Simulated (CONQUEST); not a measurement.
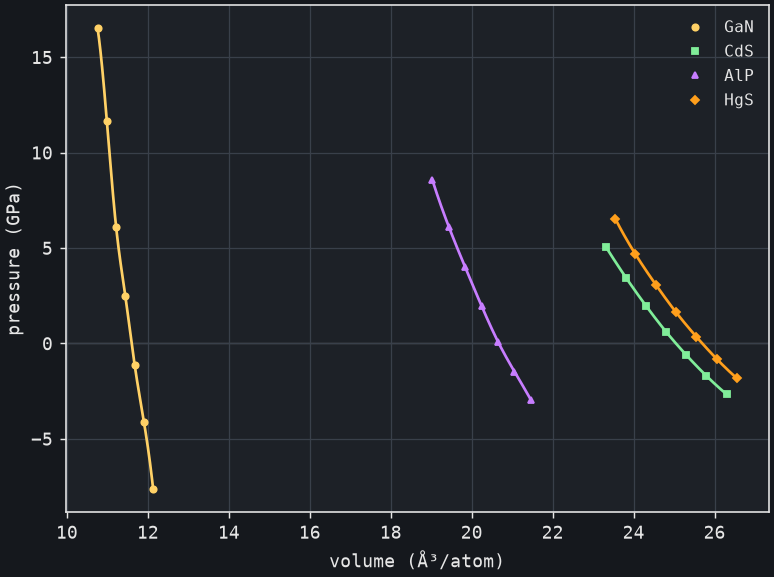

How it was computed, with CONQUEST 1.3: DFT in numerical atomic orbitals with pseudopotentials, no spin polarisation; energies at scaled volumes of the given cell, shape and fractions fixed, counted from the fit's minimum, third-order Birch-Murnaghan fit. Level: PBEsol.

- occupations: Fermi–Dirac
- smearing width: 0.05 eV
- potentials: PseudoDojo NC PBEsol

Figure. Pressure against volume, with one curve for each compound, for AlP, CdS, GaN and HgS (all in space group F-43m (No. 216)).

Settings that differ: GaN: k mesh 8×8×6; CdS: k mesh 7×7×5; AlP: k mesh 7×7×5; HgS: k mesh 7×7×5.

The fitted equilibrium volumes, smallest first, are GaN 11.595, AlP 20.684, CdS 25.056, HgS 25.695 Å³/atom. The fitted bulk moduli, smallest first, are HgS 60.3, CdS 61.5, AlP 87.6, GaN 177.4 GPa. For GaN, the pressure falls from 16.51 GPa at volume 10.76 Å³/atom to −7.65 GPa at 12.13 Å³/atom, and changes sign near 11.60 Å³/atom. For CdS, the pressure falls from 5.04 GPa at volume 23.32 Å³/atom to −2.67 GPa at 26.30 Å³/atom, and changes sign near 25.05 Å³/atom. For AlP, the pressure falls from 8.54 GPa at volume 19.03 Å³/atom to −2.96 GPa at 21.46 Å³/atom, and changes sign near 20.67 Å³/atom.

Limits of the calculation: spin-orbit coupling left out, heavy elements (HgS).

Cost: 4 timed runs behind this (PBEsol equation of state) needed 2.6 to 13 min of wall time each, on one thread of various AMD EPYC and Intel Xeon processors. The hosts were shared with other jobs, which can slow a run.
